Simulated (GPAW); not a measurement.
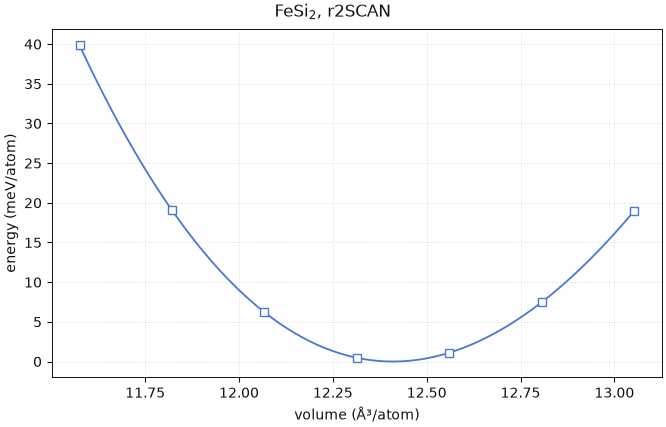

The figure shows the energy against volume for FeSi₂, space group P4/mmm (No. 123).

Starting cell:
```
CELL_PARAMETERS angstrom
2.68400 0.00000 0.00000
0.00000 2.68400 0.00000
0.00000 0.00000 5.12800
ATOMIC_POSITIONS crystal
Fe 0.00000 0.00000 0.00000
Si 0.50000 0.50000 0.73000
Si 0.50000 0.50000 0.27000
```

Method: PAW DFT in plane waves, on a grid or in atomic orbitals, collinear spins; energies at scaled volumes of the given cell, shape and fractions fixed, counted from the fit's minimum, third-order Birch-Murnaghan fit (GPAW 26.7.0). Level: r2SCAN, collinear spin.

```tsv
setting	value
k mesh	8×8×4
occupations	Fermi–Dirac
smearing width	0.05 eV
potentials	GPAW PAW data sets (gpaw data 1.2.1)
wave cutoff	600 eV
program settings	basis pw
```

From this curve and the settings, what does the calculation give for the pressure and cell moment at the same points?

The pressure falls from 16.18 GPa at volume 11.57 Å³/atom to −9.15 GPa at 13.05 Å³/atom, and changes sign near 12.41 Å³/atom. The cell moment rises from 0.12 μB at volume 11.57 Å³/atom to 0.19 μB at 13.05 Å³/atom.

```json
{"volume (Å³/atom)": "11.57", "pressure (GPa)": "16.18", "cell moment (μB)": "0.12"}
{"volume (Å³/atom)": "11.82", "pressure (GPa)": "10.74", "cell moment (μB)": "0.12"}
{"volume (Å³/atom)": "12.07", "pressure (GPa)": "5.86", "cell moment (μB)": "0.13"}
{"volume (Å³/atom)": "12.31", "pressure (GPa)": "1.47", "cell moment (μB)": "0.14"}
{"volume (Å³/atom)": "12.56", "pressure (GPa)": "-2.45", "cell moment (μB)": "0.16"}
{"volume (Å³/atom)": "12.81", "pressure (GPa)": "-5.98", "cell moment (μB)": "0.18"}
{"volume (Å³/atom)": "13.05", "pressure (GPa)": "-9.15", "cell moment (μB)": "0.19"}
```

Note: the atomic fractions, and in a volume scan the shape, are frozen while scaling, which makes layered, chain and framework solids too stiff.

Run time: the r2SCAN equation of state behind this (3 atoms in its input) took 5.2 min on 4 MPI ranks of Arm Neoverse V1. The host was shared with other jobs.
